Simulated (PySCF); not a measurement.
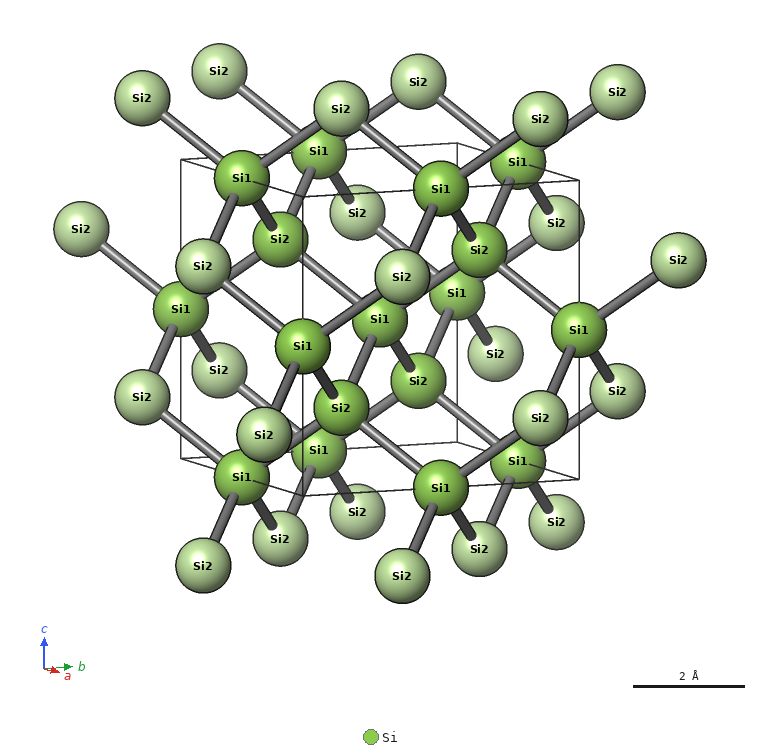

The input geometry (ball-and-stick view of the cell 4 times as large as that of the calculation, set on its symmetry axes, seen slightly off an axis; neighbours outside the cell are drawn fainter; atoms are numbered from 1 in the order of the input). An atom can appear more than once, as a periodic image. Near neighbours in the periodic cell (some may lie outside the picture): Si has 4 Si at 2.36 Å.

# Run report: Si, charges calculation

The run: charges calculation of Si (Fd-3m, 2 atoms in the cell). Method and program: Kohn-Sham DFT of a periodic cell in Gaussian orbitals, PBE0(a), DZVP-MOLOPT-HYB/GTH-HYB (UZH), no spin polarisation (PySCF 2.14.0).

The structure derives from a Materials Project entry. It belongs to a series of runs on one base structure; here: exact exchange share = 0.1.

**The program's output**
```
Discarded 0 diffused primitive functions, 0 contracted functions

PySCF version 2.14.0

[INPUT] verbose = 4
[INPUT] num. atoms = 2
[INPUT] num. electrons = 8
[INPUT] charge = 0
[INPUT] spin (= nelec alpha-beta = 2S) = 0
[INPUT] symmetry False subgroup None
[INPUT] Mole.unit = angstrom
[INPUT] Symbol           X                Y                Z      unit          X                Y                Z       unit  Magmom
[INPUT]  1 Si     2.721851186500   2.721851186500   2.721851186500 AA    5.143553294307   5.143553294307   5.143553294307 Bohr   0.0
[INPUT]  2 Si     4.082776779750   4.082776779750   4.082776779750 AA    7.715329941461   7.715329941461   7.715329941461 Bohr   0.0

nuclear repulsion = -8.37832951022955
number of shells = 6
number of NR pGTOs = 72
number of NR cGTOs = 26
basis = DZVP-MOLOPT-HYB-GTH-q4
ecp = {}
lattice vectors  a1 [0.000000000, 5.143553294, 5.143553294]
                 a2 [5.143553294, 0.000000000, 5.143553294]
                 a3 [5.143553294, 5.143553294, 0.000000000]
dimension = 3
low_dim_ft_type = None
Cell volume = 272.157
exp_to_discard = 0.02
rcut = 35.36394040583655 (nimgs = [6 6 6])
precision = 1e-08
pseudo = GTH-HYB-q4
ke_cutoff = 50
    = [25 25 25] mesh (15625 PWs)

******** <class 'pyscf.pbc.dft.krks.KRKS'> ********
method = KRKS
initial guess = minao
damping factor = 0
level_shift factor = 0
DIIS = <class 'pyscf.scf.diis.CDIIS'>
diis_start_cycle = 1
diis_space = 8
diis_damp = 0
SCF conv_tol = 1e-07
SCF conv_tol_grad = None
SCF max_cycles = 60
direct_scf = True
direct_scf_tol = 1e-13

******** PBC SCF flags ********
N kpts = 27
Exchange divergence treatment (exxdiv) = ewald
    madelung (= occupied orbital energy shift) = 0.14856338318972157
    Total energy shift due to Ewald probe charge = -1/2 * Nelec*madelung = -0.594253532759
DF object = <pyscf.pbc.df.df.GDF object>
XC functionals = 0.1*HF + 0.9*GGA_X_PBE, GGA_C_PBE
small_rho_cutoff = 0
Uniform grid, mesh = [25 25 25]
Set gradient conv threshold to 0.000316228

******** <class 'pyscf.pbc.df.rsdf_builder._RSNucBuilder'> ********
mesh = [11 11 11] (1331 PWs)
ke_cutoff = 9.326383419668371
omega = 0.38776042846922915
exclude_d_aux = False
exclude_dd_block = True
j2c_eig_always = False
has_long_range = True
nelec by numeric integration = 8.000264161160333
init E= -7.15975682012183
  HOMO = 0.248562237743  LUMO = 0.271358010431  gap/eV = 0.62030
nelec by numeric integration = 8.00000000000001
cycle= 1 E= -7.8615296232228  delta_E= -0.702  |g|= 0.401  |ddm|= 13.9
  HOMO = 0.212977670124  LUMO = 0.267128249979  gap/eV = 1.47351
nelec by numeric integration = 8.00000000000001
cycle= 2 E= -7.86432445438027  delta_E= -0.00279  |g|= 0.0685  |ddm|= 1.15
  HOMO = 0.219031352605  LUMO = 0.27048540869  gap/eV = 1.40014
nelec by numeric integration = 8.00000000000001
cycle= 3 E= -7.86440390810736  delta_E= -7.95e-05  |g|= 0.00104  |ddm|= 0.195
  HOMO = 0.218946538408  LUMO = 0.270453564675  gap/eV = 1.40158
nelec by numeric integration = 8.00000000000001
cycle= 4 E= -7.86440393211119  delta_E= -2.4e-08  |g|= 1.74e-05  |ddm|= 0.00266
  HOMO = 0.218948318125  LUMO = 0.270455214079  gap/eV = 1.40157
nelec by numeric integration = 8.00000000000001
Extra cycle  E= -7.86440393211883  delta_E= -7.64e-12  |g|= 1.44e-06  |ddm|= 6.5e-05
converged SCF energy = -7.86440393211883
levels (eV)
k  0.0000  0.0000  0.0000   -6.478 5.958 5.958 5.958 9.137 9.137 9.137 9.996 15.732
k  0.0000  0.0000  0.3333   -5.085 0.405 4.908 4.908 8.347 10.333 10.333 15.492 16.492
k  0.0000  0.0000  0.6667   -5.085 0.405 4.908 4.908 8.347 10.333 10.333 15.492 16.492
k -0.0000  0.3333  0.0000   -5.085 0.405 4.908 4.908 8.347 10.333 10.333 15.492 16.492
k  0.0000  0.3333  0.3333   -4.539 0.718 3.446 3.446 7.359 9.423 14.122 14.122 17.605
k -0.0000  0.3333  0.6667   -3.130 -1.121 1.403 3.769 8.311 13.264 13.347 14.057 14.571
k -0.0000  0.6667  0.0000   -5.085 0.405 4.908 4.908 8.347 10.333 10.333 15.492 16.492
k -0.0000  0.6667  0.3333   -3.130 -1.121 1.403 3.769 8.311 13.264 13.347 14.057 14.571
k  0.0000  0.6667  0.6667   -4.539 0.718 3.446 3.446 7.359 9.423 14.122 14.122 17.605
k  0.3333 -0.0000 -0.0000   -5.085 0.405 4.908 4.908 8.347 10.333 10.333 15.492 16.492
k  0.3333  0.0000  0.3333   -4.539 0.718 3.446 3.446 7.359 9.423 14.122 14.122 17.605
k  0.3333 -0.0000  0.6667   -3.130 -1.121 1.403 3.769 8.311 13.264 13.347 14.057 14.571
k  0.3333  0.3333  0.0000   -4.539 0.718 3.446 3.446 7.359 9.423 14.122 14.122 17.605
k  0.3333  0.3333  0.3333   -5.085 0.405 4.908 4.908 8.347 10.333 10.333 15.492 16.492
k  0.3333  0.3333  0.6667   -3.130 -1.121 1.403 3.769 8.311 13.264 13.347 14.057 14.571
k  0.3333  0.6667 -0.0000   -3.130 -1.121 1.403 3.769 8.311 13.264 13.347 14.057 14.571
k  0.3333  0.6667  0.3333   -3.130 -1.121 1.403 3.769 8.311 13.264 13.347 14.057 14.571
k  0.3333  0.6667  0.6667   -3.130 -1.121 1.403 3.769 8.311 13.264 13.347 14.057 14.571
k  0.6667 -0.0000 -0.0000   -5.085 0.405 4.908 4.908 8.347 10.333 10.333 15.492 16.492
k  0.6667 -0.0000  0.3333   -3.130 -1.121 1.403 3.769 8.311 13.264 13.347 14.057 14.571
k  0.6667  0.0000  0.6667   -4.539 0.718 3.446 3.446 7.359 9.423 14.122 14.122 17.605
k  0.6667  0.3333 -0.0000   -3.130 -1.121 1.403 3.769 8.311 13.264 13.347 14.057 14.571
k  0.6667  0.3333  0.3333   -3.130 -1.121 1.403 3.769 8.311 13.264 13.347 14.057 14.571
k  0.6667  0.3333  0.6667   -3.130 -1.121 1.403 3.769 8.311 13.264 13.347 14.057 14.571
k  0.6667  0.6667  0.0000   -4.539 0.718 3.446 3.446 7.359 9.423 14.122 14.122 17.605
k  0.6667  0.6667  0.3333   -3.130 -1.121 1.403 3.769 8.311 13.264 13.347 14.057 14.571
k  0.6667  0.6667  0.6667   -5.085 0.405 4.908 4.908 8.347 10.333 10.333 15.492 16.492
Mulliken charges [-0.  0.]
 ** Mulliken pop on meta-lowdin orthogonal AOs **
 ** Mulliken pop  **
pop of  0 Si 3s           1.28586
pop of  0 Si 4s           0.05113
pop of  0 Si 3px          0.85851
pop of  0 Si 3py          0.85851
pop of  0 Si 3pz          0.85851
pop of  0 Si 4px          0.01597
pop of  0 Si 4py          0.01597
pop of  0 Si 4pz          0.01597
pop of  0 Si 3dxy         0.01013
pop of  0 Si 3dyz         0.01013
pop of  0 Si 3dz^2        0.00458
pop of  0 Si 3dxz         0.01013
pop of  0 Si 3dx2-y2      0.00458
pop of  1 Si 3s           1.28586
pop of  1 Si 4s           0.05113
pop of  1 Si 3px          0.85851
pop of  1 Si 3py          0.85851
pop of  1 Si 3pz          0.85851
pop of  1 Si 4px          0.01597
pop of  1 Si 4py          0.01597
pop of  1 Si 4pz          0.01597
pop of  1 Si 3dxy         0.01013
pop of  1 Si 3dyz         0.01013
pop of  1 Si 3dz^2        0.00458
pop of  1 Si 3dxz         0.01013
pop of  1 Si 3dx2-y2      0.00458
 ** Mulliken atomic charges  **
charge of    0Si =      0.00000
charge of    1Si =     -0.00000
```

The run was set up as follows.

**Input file**
```python
import json
import numpy as np
from pyscf.pbc import gto, scf, dft, df
from pyscf.pbc.tools import pyscf_ase
from ase import Atoms

atoms = Atoms(['Si', 'Si'],
              cell=[[0.0, 2.7218511865, 2.7218511865], [2.7218511865, 0.0, 2.7218511865], [2.7218511865, 2.7218511865, 0.0]],
              scaled_positions=[[0.5, 0.5, 0.5], [0.75, 0.75, 0.75]],
              pbc=True)
cell = pyscf_ase.cell_from_ase(atoms)
cell.basis = 'DZVP-MOLOPT-HYB-GTH-q4'
cell.pseudo = 'GTH-HYB-q4'
cell.ke_cutoff = 50  # hartree
cell.exp_to_discard = 0.02
cell.precision = 1e-08
cell.max_memory = 5880  # MB
cell.verbose = 4
cell.build()

res = {}
kpts = cell.make_kpts([3, 3, 3])
mf = dft.KRKS(cell, kpts, xc='0.1*HF + 0.9*GGA_X_PBE, GGA_C_PBE', exxdiv='ewald')
mf = mf.density_fit()
mf.with_df._cderi = 'cderi.h5'  # three-centre integrals saved by an earlier run on this cell, basis and mesh
mf.grids = dft.gen_grid.UniformGrids(cell)
mf.conv_tol = 1e-07
mf.max_cycle = 60

mf.kernel()
res.update(converged=bool(mf.converged), e_tot=mf.e_tot, nelec=cell.nelectron, nao=cell.nao, mesh=list(map(int, cell.mesh)), a=cell.lattice_vectors().tolist(), coords=cell.atom_coords().tolist(),
           mo_energy=[np.real(x).tolist() for x in mf.mo_energy], mo_occ=[np.real(x).tolist() for x in mf.mo_occ])
res.update(kpts=cell.get_scaled_kpts(kpts).tolist())
res['parts'] = {k: float(np.real(v)) for k, v in mf.scf_summary.items() if np.isscalar(v)}
json.dump(res, open('results.json', 'w'))
if not mf.converged:
    raise SystemExit('SCF not converged')

print('levels (eV)')
for i, kp in enumerate(res['kpts'][:40]):
    print('k %7.4f %7.4f %7.4f  ' % tuple(kp), ' '.join('%.3f' % (x * 27.211386) for x in res['mo_energy'][i][:9]))

# Mulliken populations
dm, s = np.asarray(mf.make_rdm1()), np.asarray(mf.get_ovlp())
sites = cell.aoslice_by_atom()[:, 2:]
tot = np.einsum('kij,kji->i', dm, s).real / len(kpts)
res['mulliken'] = [cell.atom_charge(i) - tot[a0:a1].sum() for i, (a0, a1) in enumerate(sites)]
print('Mulliken charges', np.round(res['mulliken'], 5))
res['meta_lowdin'] = mf.mulliken_meta()[1].tolist()
res['done'] = True
json.dump(res, open('results.json', 'w'))
```

Launch command:
```bash
OMP_NUM_THREADS=4 python -u run.py > log
```

**Summary**

| quantity | value |
| --- | --- |
| outcome | converged |
| space group (tolerance 0.01 Å) | Fd-3m (227) |
| electrons treated | 8 |
| free energy | −214.0013 eV |
| total energy | −214.0013 eV |
| Fermi energy | 5.958 eV |
| gap on the k-point mesh | 1.40 eV |
| hardware | 4 threads of Intel Xeon @ 2.50GHz (Skylake/Cascade Lake), 189 GiB of memory available, shared host |
| wall time | 68 s (CPU time 3.3 min) |
| peak memory | 0.84 GiB |

**Remarks**

Points of doubt noted for this run: mesh coarse for exact exchange. The mesh needn't hold the band edges, so the true gap of this method can differ. The k-point mesh may be coarse for a cell of this size, so the results may not be converged.
